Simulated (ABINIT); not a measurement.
**ZnS: dielectric calculation (part 2 of 2)**

Continued. System: ZnS (F-43m, 2 atoms in the cell). Method: Kohn-Sham DFT of a periodic cell, PBE, PseudoDojo NC SR PBE v0.4.1 standard, no spin polarisation (ABINIT 10.8.3); cutoff 1088.46 eV, 4×4×4 k-mesh, fixed occupations. The structure derives from an entry of the Crystallography Open Database.

Geometry of the input (Å; fractional positions):
```
0.0000  2.7020  2.7020
2.7020  0.0000  2.7020
2.7020  2.7020  0.0000
Zn 0.7500  0.7500  0.7500
S  0.0000  0.0000  0.0000
```

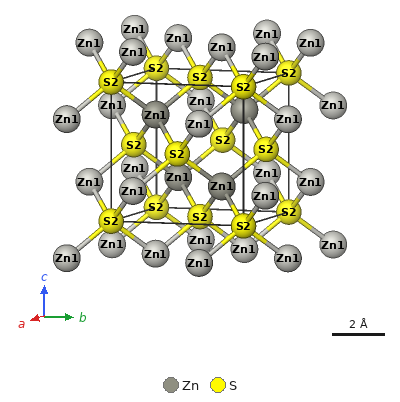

The input geometry (ball-and-stick view of the cell 4 times as large as that of the calculation, set on its symmetry axes, seen slightly off an axis; neighbours outside the cell are drawn fainter; atoms are numbered from 1 in the order of the input).

The program's output, continued
```
 Real(R)+Recip(G) space primitive vectors, cartesian coordinates (Bohr,Bohr^-1):
 R(1)=  0.0000000  5.1060400  5.1060400  G(1)= -0.0979232  0.0979232  0.0979232
 R(2)=  5.1060400  0.0000000  5.1060400  G(2)=  0.0979232 -0.0979232  0.0979232
 R(3)=  5.1060400  5.1060400  0.0000000  G(3)=  0.0979232  0.0979232 -0.0979232
 Unit cell volume ucvol=  2.6624572E+02 bohr^3
 Angles (23,13,12)=  6.00000000E+01  6.00000000E+01  6.00000000E+01 degrees
 setup1 : take into account q-point for computing boxcut.

 getcut: wavevector=  0.0000  0.0000  0.0000  ngfft=  45  45  45
         ecut(hartree)=     40.000   => boxcut(ratio)=   2.14022
--------------------------------------------------------------------------------

 ==>  initialize data related to q vector <==

 The list of irreducible perturbations for this q vector is:
    1)    idir= 1    ipert=   3
    2)    idir= 2    ipert=   3
    3)    idir= 3    ipert=   3

================================================================================

--------------------------------------------------------------------------------
 Perturbation wavevector (in red.coord.)   0.000000  0.000000  0.000000
 Perturbation : derivative vs k along direction   1
 The set of symmetries contains only one element for this perturbation.
 symkpt : not enough symmetry to change the number of k points.

--------------------------------------------------------------------------------

--------------------------------------------------------------------------------

 Initialisation of the first-order wave-functions :
  ireadwf=   0

--- !BeginCycle
iteration_state: {dtset: 2, }
solver: {iscf: -3, nstep: 80, nline: 4, wfoptalg: 0, }
tolerances: {tolwfr: 1.00E-18, }
...

     iter   2DEtotal(Ha)        deltaE(Ha) residm    vres2
-ETOT  1  -34.767938064018     -3.477E+01 5.175E-01 0.000E+00
 ETOT  2  -34.912983244477     -1.450E-01 2.996E-02 0.000E+00
 ETOT  3  -34.916290718720     -3.307E-03 1.904E-03 0.000E+00
 ETOT  4  -34.916424245683     -1.335E-04 1.325E-04 0.000E+00
 ETOT  5  -34.916431665533     -7.420E-06 7.984E-06 0.000E+00
 ETOT  6  -34.916432161935     -4.964E-07 8.427E-07 0.000E+00
 ETOT  7  -34.916432199274     -3.734E-08 5.062E-08 0.000E+00
 ETOT  8  -34.916432202266     -2.992E-09 6.246E-09 0.000E+00
 ETOT  9  -34.916432202515     -2.493E-10 3.678E-10 0.000E+00
 ETOT 10  -34.916432202536     -2.126E-11 4.807E-11 0.000E+00
 ETOT 11  -34.916432202538     -1.890E-12 2.824E-12 0.000E+00
 ETOT 12  -34.916432202539     -1.705E-13 3.786E-13 0.000E+00
 ETOT 13  -34.916432202539      1.421E-14 2.238E-14 0.000E+00
 ETOT 14  -34.916432202538      1.421E-14 3.031E-15 0.000E+00
 ETOT 15  -34.916432202539     -1.421E-14 1.802E-16 0.000E+00
 ETOT 16  -34.916432202539      0.000E+00 2.454E-17 0.000E+00
 ETOT 17  -34.916432202539      0.000E+00 1.465E-18 0.000E+00
 ETOT 18  -34.916432202539     -2.842E-14 9.998E-19 0.000E+00

 At SCF step   18   max residual=  1.00E-18 < tolwfr=  1.00E-18 =>converged.
================================================================================

 ----iterations are completed or convergence reached----

 Mean square residual over all n,k,spin=   51.928E-20; max=  99.980E-20
 dfpt_looppert : ek2=    5.9054897452E+01
          f-sum rule ratio=    1.0003638103E+00
 Expectation of eigenvalue derivatives (hartree) for nkpt= 128  k points:
  (in case of degenerate eigenvalues, averaged derivative)
 kpt#   1, nband= 13, wtk=  0.00781, kpt= -0.1250 -0.2500  0.0000 (reduced coord)
  -0.00000   -0.00000    0.00000    0.00001   -0.02227    0.01743   -0.01310   -0.01360
   0.00697   -0.00533   -0.08184    0.12726    0.17980
 prteigrs : prtvol=0 or 1, do not print more k-points.

 2DEtotal=   -0.3491643220E+02 Ha. Also 2DEtotal=   -0.950124522995E+03 eV
    (  non-var. 2DEtotal :   -3.4916432200E+01 Ha)

--------------------------------------------------------------------------------
 Perturbation wavevector (in red.coord.)   0.000000  0.000000  0.000000
 Perturbation : derivative vs k along direction   2
 The set of symmetries contains only one element for this perturbation.
 symkpt : not enough symmetry to change the number of k points.

--------------------------------------------------------------------------------

--------------------------------------------------------------------------------

 Initialisation of the first-order wave-functions :
  ireadwf=   0

--- !BeginCycle
iteration_state: {dtset: 2, }
solver: {iscf: -3, nstep: 80, nline: 4, wfoptalg: 0, }
tolerances: {tolwfr: 1.00E-18, }
...

     iter   2DEtotal(Ha)        deltaE(Ha) residm    vres2
-ETOT  1  -34.767938063714     -3.477E+01 5.175E-01 0.000E+00
 ETOT  2  -34.912983244171     -1.450E-01 2.996E-02 0.000E+00
 ETOT  3  -34.916290718414     -3.307E-03 1.904E-03 0.000E+00
 ETOT  4  -34.916424245377     -1.335E-04 1.325E-04 0.000E+00
 ETOT  5  -34.916431665227     -7.420E-06 7.984E-06 0.000E+00
 ETOT  6  -34.916432161629     -4.964E-07 8.427E-07 0.000E+00
 ETOT  7  -34.916432198968     -3.734E-08 5.062E-08 0.000E+00
 ETOT  8  -34.916432201960     -2.992E-09 6.246E-09 0.000E+00
 ETOT  9  -34.916432202209     -2.494E-10 3.678E-10 0.000E+00
 ETOT 10  -34.916432202230     -2.132E-11 4.807E-11 0.000E+00
 ETOT 11  -34.916432202232     -1.755E-12 2.824E-12 0.000E+00
 ETOT 12  -34.916432202232     -2.274E-13 3.786E-13 0.000E+00
 ETOT 13  -34.916432202232      0.000E+00 2.238E-14 0.000E+00
 ETOT 14  -34.916432202232      0.000E+00 3.031E-15 0.000E+00
 ETOT 15  -34.916432202232      0.000E+00 1.802E-16 0.000E+00
 ETOT 16  -34.916432202232      0.000E+00 2.454E-17 0.000E+00
 ETOT 17  -34.916432202232      0.000E+00 1.465E-18 0.000E+00
 ETOT 18  -34.916432202232      0.000E+00 9.998E-19 0.000E+00

 At SCF step   18   max residual=  1.00E-18 < tolwfr=  1.00E-18 =>converged.
================================================================================

 ----iterations are completed or convergence reached----

 Mean square residual over all n,k,spin=   52.010E-20; max=  99.980E-20
 dfpt_looppert : ek2=    5.9054897452E+01
          f-sum rule ratio=    1.0003638103E+00
 Expectation of eigenvalue derivatives (hartree) for nkpt= 128  k points:
  (in case of degenerate eigenvalues, averaged derivative)
 kpt#   1, nband= 13, wtk=  0.00781, kpt= -0.1250 -0.2500  0.0000 (reduced coord)
  -0.00000    0.00002    0.00000    0.00000   -0.09325   -0.01350   -0.01538   -0.01788
  -0.00121   -0.00331    0.44647    0.10415    0.10920
 prteigrs : prtvol=0 or 1, do not print more k-points.

 2DEtotal=   -0.3491643220E+02 Ha. Also 2DEtotal=   -0.950124522987E+03 eV
    (  non-var. 2DEtotal :   -3.4916432200E+01 Ha)

--------------------------------------------------------------------------------
 Perturbation wavevector (in red.coord.)   0.000000  0.000000  0.000000
 Perturbation : derivative vs k along direction   3
 The set of symmetries contains only one element for this perturbation.
 symkpt : not enough symmetry to change the number of k points.

--------------------------------------------------------------------------------

--------------------------------------------------------------------------------

 Initialisation of the first-order wave-functions :
  ireadwf=   0

--- !BeginCycle
iteration_state: {dtset: 2, }
solver: {iscf: -3, nstep: 80, nline: 4, wfoptalg: 0, }
tolerances: {tolwfr: 1.00E-18, }
...

     iter   2DEtotal(Ha)        deltaE(Ha) residm    vres2
-ETOT  1  -34.767938063409     -3.477E+01 5.175E-01 0.000E+00
 ETOT  2  -34.912983243865     -1.450E-01 2.996E-02 0.000E+00
 ETOT  3  -34.916290718108     -3.307E-03 1.904E-03 0.000E+00
 ETOT  4  -34.916424245070     -1.335E-04 1.325E-04 0.000E+00
 ETOT  5  -34.916431664921     -7.420E-06 7.984E-06 0.000E+00
 ETOT  6  -34.916432161323     -4.964E-07 8.427E-07 0.000E+00
 ETOT  7  -34.916432198662     -3.734E-08 5.062E-08 0.000E+00
 ETOT  8  -34.916432201653     -2.992E-09 6.246E-09 0.000E+00
 ETOT  9  -34.916432201903     -2.494E-10 3.678E-10 0.000E+00
 ETOT 10  -34.916432201924     -2.127E-11 4.807E-11 0.000E+00
 ETOT 11  -34.916432201926     -1.840E-12 2.824E-12 0.000E+00
 ETOT 12  -34.916432201926     -2.061E-13 3.786E-13 0.000E+00
 ETOT 13  -34.916432201926      1.421E-14 2.238E-14 0.000E+00
 ETOT 14  -34.916432201926     -2.132E-14 3.031E-15 0.000E+00
 ETOT 15  -34.916432201926      7.105E-15 1.802E-16 0.000E+00
 ETOT 16  -34.916432201926      0.000E+00 2.454E-17 0.000E+00
 ETOT 17  -34.916432201926      0.000E+00 1.465E-18 0.000E+00
 ETOT 18  -34.916432201926      1.421E-14 9.998E-19 0.000E+00

 At SCF step   18   max residual=  1.00E-18 < tolwfr=  1.00E-18 =>converged.
================================================================================

 ----iterations are completed or convergence reached----

 Mean square residual over all n,k,spin=   51.959E-20; max=  99.980E-20
 dfpt_looppert : ek2=    5.9054897452E+01
          f-sum rule ratio=    1.0003638103E+00
 Expectation of eigenvalue derivatives (hartree) for nkpt= 128  k points:
  (in case of degenerate eigenvalues, averaged derivative)
 kpt#   1, nband= 13, wtk=  0.00781, kpt= -0.1250 -0.2500  0.0000 (reduced coord)
   0.00000   -0.00001   -0.00000   -0.00000    0.05776   -0.00196    0.01424    0.01574
  -0.00288    0.00432   -0.18232   -0.11571   -0.14450
 prteigrs : prtvol=0 or 1, do not print more k-points.

 2DEtotal=   -0.3491643220E+02 Ha. Also 2DEtotal=   -0.950124522978E+03 eV
    (  non-var. 2DEtotal :   -3.4916432200E+01 Ha)
================================================================================

 ---- first-order wavefunction calculations are completed ----

 Total localisation tensor (bohr^2) in cartesian coordinates
  WARNING : still subject to testing - especially symmetries.
      direction              matrix element
   alpha     beta       real part   imaginary part
     1        1       0.9552202150    0.0000000000
     1        2       0.4776101075   -0.0000000000
     1        3       0.4776101075    0.0000000000
     2        1       0.4776101075   -0.0000000000
     2        2       0.9552202150   -0.0000000000
     2        3       0.4776101075   -0.0000000000
     3        1       0.4776101075    0.0000000000
     3        2       0.4776101075   -0.0000000000
     3        3       0.9552202150   -0.0000000000

 respfn : d/dk was computed, but no 2DTE, so no DDB output.

================================================================================
== DATASET  3 ==================================================================

--- !DatasetInfo
iteration_state: {dtset: 3, }
dimensions: {natom: 2, nkpt: 128, mband: 13, nsppol: 1, nspinor: 1, nspden: 1, mpw: 3236, }
cutoff_energies: {ecut:  40.0, pawecutdg:  -1.0, }
electrons: {nelect:   2.60000000E+01, charge:   0.00000000E+00, occopt:   1.00000000E+00, tsmear:   1.00000000E-02, }
meta: {optdriver: 1, rfelfd: 3, }
...

 mkfilename : getwfk/=0, take file _WFK from output of DATASET   1.

 mkfilename : getddk/=0, take file _1WF from output of DATASET   2.

 Exchange-correlation functional for the present dataset will be:
  GGA: Perdew-Burke-Ernzerhof functional - ixc=11
  J.P.Perdew, K.Burke, M.Ernzerhof, PRL 77, 3865 (1996)

 Real(R)+Recip(G) space primitive vectors, cartesian coordinates (Bohr,Bohr^-1):
 R(1)=  0.0000000  5.1060400  5.1060400  G(1)= -0.0979232  0.0979232  0.0979232
 R(2)=  5.1060400  0.0000000  5.1060400  G(2)=  0.0979232 -0.0979232  0.0979232
 R(3)=  5.1060400  5.1060400  0.0000000  G(3)=  0.0979232  0.0979232 -0.0979232
 Unit cell volume ucvol=  2.6624572E+02 bohr^3
 Angles (23,13,12)=  6.00000000E+01  6.00000000E+01  6.00000000E+01 degrees
 setup1 : take into account q-point for computing boxcut.

 getcut: wavevector=  0.0000  0.0000  0.0000  ngfft=  45  45  45
         ecut(hartree)=     40.000   => boxcut(ratio)=   2.14022
--------------------------------------------------------------------------------

 ==>  initialize data related to q vector <==

 The list of irreducible perturbations for this q vector is:
    1)    idir= 1    ipert=   4

================================================================================

 The perturbation idir=   2  ipert=   4 is
 symmetric of a previously calculated perturbation.
 So, its SCF calculation is not needed.

 The perturbation idir=   3  ipert=   4 is
 symmetric of a previously calculated perturbation.
 So, its SCF calculation is not needed.

--------------------------------------------------------------------------------
 Perturbation wavevector (in red.coord.)   0.000000  0.000000  0.000000
 Perturbation : homogeneous electric field along direction   1
 The set of symmetries contains only one element for this perturbation.
 symkpt : not enough symmetry to change the number of k points.

--------------------------------------------------------------------------------

--------------------------------------------------------------------------------

 Initialisation of the first-order wave-functions :
  ireadwf=   0

--- !BeginCycle
iteration_state: {dtset: 3, }
solver: {iscf: 7, nstep: 80, nline: 4, wfoptalg: 0, }
tolerances: {tolvrs: 1.00E-10, }
...

     iter   2DEtotal(Ha)        deltaE(Ha) residm    vres2
-ETOT  1  -110.32889398307     -1.103E+02 7.239E+00 4.387E+04
 ETOT  2  -118.90021376317     -8.571E+00 4.921E-01 5.260E+03
 ETOT  3  -120.12876723021     -1.229E+00 2.497E-02 3.043E+01
 ETOT  4  -120.13566802557     -6.901E-03 2.028E-03 1.348E+00
 ETOT  5  -120.13585089660     -1.829E-04 9.123E-05 3.562E-01
 ETOT  6  -120.13595481871     -1.039E-04 1.048E-05 3.679E-02
 ETOT  7  -120.13596810869     -1.329E-05 4.923E-07 8.399E-04
 ETOT  8  -120.13596835778     -2.491E-07 9.491E-08 3.087E-05
 ETOT  9  -120.13596837195     -1.417E-08 2.981E-09 6.485E-06
 ETOT 10  -120.13596837447     -2.524E-09 6.485E-10 1.462E-07
 ETOT 11  -120.13596837454     -6.433E-11 2.338E-11 1.406E-08
 ETOT 12  -120.13596837454     -6.438E-12 4.481E-12 3.326E-10
 ETOT 13  -120.13596837454     -2.842E-14 1.424E-13 1.797E-11

 At SCF step   13       vres2   =  1.80E-11 < tolvrs=  1.00E-10 =>converged.
-open ddk wf file :runo_DS2_1WF7
-open ddk wf file :runo_DS2_1WF8
-open ddk wf file :runo_DS2_1WF9
================================================================================

 ----iterations are completed or convergence reached----

 Mean square residual over all n,k,spin=   32.565E-17; max=  14.238E-14

 2DEtotal=   -0.1201359684E+03 Ha. Also 2DEtotal=   -0.326906623747E+04 eV
    (  non-var. 2DEtotal :   -1.2013596818E+02 Ha)
================================================================================

 ---- first-order wavefunction calculations are completed ----

 ==> Compute Derivative Database <==
 The violation of the charge neutrality conditions
 by the effective charges is as follows :
    atom        electric field
 displacement     direction
       1               1       -0.009466        0.000000
       1               2        0.000000        0.000000
       1               3       -0.000000        0.000000
       2               1        0.000000        0.000000
       2               2       -0.009466        0.000000
       2               3        0.000000        0.000000
       3               1       -0.000000        0.000000
       3               2       -0.000000        0.000000
       3               3       -0.009466        0.000000

 Effective charge tensors after
 imposition of the charge neutrality (if requested by user),
 and eventual restriction to some part :
   atom    displacement
         1         1    2.004680E+00    1.613912E-15   -1.162123E-15
         1         2    2.502091E-15    2.004680E+00    1.176345E-15
         1         3   -2.502091E-15   -1.613912E-15    2.004680E+00
         2         1   -2.004680E+00   -1.613912E-15    1.162123E-15
         2         2   -2.502091E-15   -2.004680E+00   -1.176345E-15
         2         3    2.502091E-15    1.613912E-15   -2.004680E+00
 Now, the imaginary part of the dynamical matrix is zeroed

  Dielectric tensor, in cartesian coordinates,
     j1       j2             matrix element
  dir pert dir pert     real part    imaginary part

   1    4   1    4         5.9928406901        -0.0000000000

   2    4   2    4         5.9928406901        -0.0000000000

   3    4   3    4         5.9928406901        -0.0000000000

  Effective charges, in cartesian coordinates,
  (from electric field response)
   if specified in the inputs, charge neutrality has been imposed
     j1       j2             matrix element
  dir pert dir pert     real part    imaginary part

   1    1   1    4         2.0046797111         0.0000000000
   1    2   1    4        -2.0046797111         0.0000000000

   2    1   2    4         2.0046797111         0.0000000000
   2    2   2    4        -2.0046797111         0.0000000000

   3    1   3    4         2.0046797111         0.0000000000
   3    2   3    4        -2.0046797111         0.0000000000

== END DATASET(S) ==============================================================
================================================================================

 -outvars: echo values of variables after computation  --------
            acell      1.8897261259E+00  1.8897261259E+00  1.8897261259E+00 Bohr
           etotal1    -2.2013906144E+02
           etotal2    -3.4916432202E+01
           etotal3    -1.2013596837E+02
            fcart1     1.0464504534E-28  1.0464504534E-28 -3.1393513601E-28
                      -1.0464504534E-28 -1.0464504534E-28  3.1393513601E-28
            fcart3     0.0000000000E+00  0.0000000000E+00  0.0000000000E+00
                       0.0000000000E+00  0.0000000000E+00  0.0000000000E+00
            rprim      0.0000000000E+00  2.7020000000E+00  2.7020000000E+00
                       2.7020000000E+00  0.0000000000E+00  2.7020000000E+00
                       2.7020000000E+00  2.7020000000E+00  0.0000000000E+00
           strten1    -5.1660902634E-05 -5.1660902634E-05 -5.1660902634E-05
                       0.0000000000E+00  0.0000000000E+00  0.0000000000E+00
           strten3     0.0000000000E+00  0.0000000000E+00  0.0000000000E+00
                       0.0000000000E+00  0.0000000000E+00  0.0000000000E+00
           xangst      4.0530000000E+00  4.0530000000E+00  4.0530000000E+00
                       0.0000000000E+00  0.0000000000E+00  0.0000000000E+00
             xred      7.5000000000E-01  7.5000000000E-01  7.5000000000E-01
                       0.0000000000E+00  0.0000000000E+00  0.0000000000E+00
 Calculation completed.
```

File anaddb.abo
```
.Version 10.8.3 of ANADDB
================================================================================

 -outvars_anaddb: echo values of input variables ----------------------

 Flags :
     dieflag         2
 Miscellaneous information :
         asr         1

================================================================================

 read the DDB information and perform some checks

  ==== Info on the Cryst% object ====
 Real(R)+Recip(G) space primitive vectors, cartesian coordinates (Bohr,Bohr^-1):
 R(1)=  0.0000000  5.1060400  5.1060400  G(1)= -0.0979232  0.0979232  0.0979232
 R(2)=  5.1060400  0.0000000  5.1060400  G(2)=  0.0979232 -0.0979232  0.0979232
 R(3)=  5.1060400  5.1060400  0.0000000  G(3)=  0.0979232  0.0979232 -0.0979232
 Unit cell volume ucvol=  2.6624572E+02 bohr^3
 Angles (23,13,12)=  6.00000000E+01  6.00000000E+01  6.00000000E+01 degrees
 Time-reversal symmetry is present
 Reduced atomic positions [iatom, xred, symbol]:
    1)    0.7500000  0.7500000  0.7500000  Zn
    2)    0.0000000  0.0000000  0.0000000   S

 DDB file with 3 blocks has been read.

================================================================================

 Dielectric Tensor and Effective Charges

 anaddb : Zero the imaginary part of the Dynamical Matrix at Gamma,
   and impose the ASR on the effective charges

 The violation of the charge neutrality conditions
 by the effective charges is as follows :
    atom        electric field
 displacement     direction
       1               1       -0.009466        0.000000
       1               2       -0.000000        0.000000
       1               3       -0.000000        0.000000
       2               1       -0.000000        0.000000
       2               2       -0.009466        0.000000
       2               3        0.000000        0.000000
       3               1        0.000000        0.000000
       3               2        0.000000        0.000000
       3               3       -0.009466        0.000000

 Effective charge tensors after
 imposition of the charge neutrality (if requested by user),
 and eventual restriction to some part :
   atom    displacement
         1         1    2.004680E+00   -2.595631E-16   -2.596516E-16
         1         2   -2.595631E-16    2.004680E+00    2.594746E-16
         1         3    2.595631E-16    2.595631E-16    2.004680E+00
         2         1   -2.004680E+00    2.595631E-16    2.596516E-16
         2         2    2.595631E-16   -2.004680E+00   -2.594746E-16
         2         3   -2.595631E-16   -2.595631E-16   -2.004680E+00
 Now, the imaginary part of the dynamical matrix is zeroed

================================================================================

 anaddb : the run completed successfully.
```

A run of the ABINIT calculation behind this (2 atoms in its input) needed 4.6 min of wall time on 4 MPI ranks of Arm Neoverse V1. The host was shared with other jobs.
